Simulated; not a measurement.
The coordinates of a crystal:

```yaml
crystal:
  lattice:
    - [3.23802, 0.00000, 0.00000]
    - [-1.61901, 2.80421, 0.00000]
    - [0.00000, 0.00000, 5.27561]
  atoms:
    - { symbol: Ga, position: [0.66667, 0.33333, 0.49912] }
    - { symbol: Ga, position: [0.33333, 0.66667, 0.99912] }
    - { symbol: N, position: [0.66667, 0.33333, 0.87588] }
    - { symbol: N, position: [0.33333, 0.66667, 0.37588] }
```

### Describe what this structure looks like.

The stoichiometry is GaN. It belongs to space group P6_3mc (No. 186) and has a primitive hexagonal lattice. Among the common structure types it is wurtzite. Atoms per cell: 4 (2 Ga, 2 N). Around each Ga lie four N in a tetrahedral arrangement at 1.98 to 1.99 Å. Each N has four Ga in a tetrahedral arrangement at 1.98 to 1.99 Å. The bonds build a three-dimensional framework.

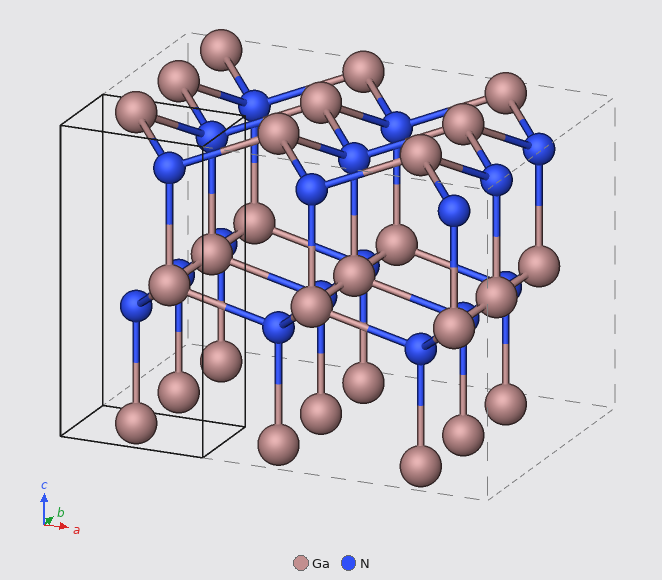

A ball-and-stick rendering, viewed slightly off an axis. The solid frame is a single conventional unit cell within a 3×3×1 block. Colours: gallium pink, nitrogen blue.

Origin of the cell: a structure listed in the Materials Project. It was relaxed with DFT PBE, scalar-relativistic, plane waves, PAW under a constraint or pressure on the cell, so some stress remains.

Time and hardware: the run behind this (4 atoms in its input) took 26 s of wall time on one thread of Arm Neoverse V2, with a peak memory of 0.38 GiB. Command: `dft run input.yaml --threads 1 --pin off --max-ram 2560MiB --backend cpu --events-out ev --progress --plain --runs-dir out`. The host was shared, and the program was a development build.
